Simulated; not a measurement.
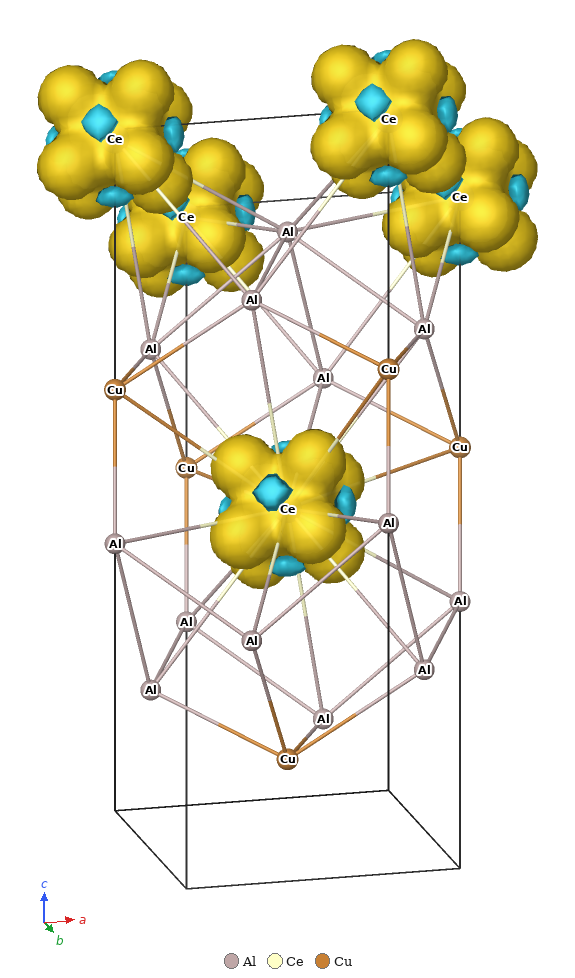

CeAl$_{3}$Cu. Isosurfaces of the spin density at +0.015 (yellow) and −0.015 e/Å³ (cyan), seen at an oblique angle. Sticks mark near contacts.

Space group I4mm; a cell that goes back to a database of computed crystals (as listed there, or changed since), not necessarily the ambient phase; started from the CeAl3Cu prototype, which need not be the ambient phase; changed on purpose from its base cell (volume × 1.040); computed pressure about −3 GPa in this cell; the SCF solution may not be the lowest one; Hubbard U of 5 eV on Ce f only; spin-polarised.

Theory: DFT PBE+U, scalar-relativistic, plane waves, PAW.

```xyz
10
Lattice="4.3199 0.0000 0.0000 0.0000 4.3199 0.0000 0.0000 0.0000 10.8639" Properties=species:S:1:pos:R:3 pbc="T T T"
Al    0.0000    0.0000    4.2570
Al    2.1600    2.1600    9.6890
Al    2.1600    0.0000    2.5468
Al    0.0000    2.1600    7.9788
Al    0.0000    2.1600    2.5468
Al    2.1600    0.0000    7.9788
Ce    0.0000    0.0000   10.7081
Ce    2.1600    2.1600    5.2762
Cu    0.0000    0.0000    6.7131
Cu    2.1600    2.1600    1.2812
```

> Where is the spin, and how is it ordered?

The largest spin moments sit on Ce: +1.0 μB (×2) in one cell of 10 atoms: parallel main moments, as the calculation's own cell holds one site of this kind. The cell of the calculation (5 atoms) carries 1.0 μB of net spin moment.

Timing: the PBE+U fixed-volume relaxation behind this (5 atoms in its input) took 81 s of wall time on 4 threads of Arm Neoverse V1, with a peak memory of 0.79 GiB. Command: `dft run input.yaml --threads 4 --pin off --max-ram 7168MiB --backend cpu --events-out ev --progress --plain --runs-dir out`. The host was shared, so the time is rough. The program was a development build.
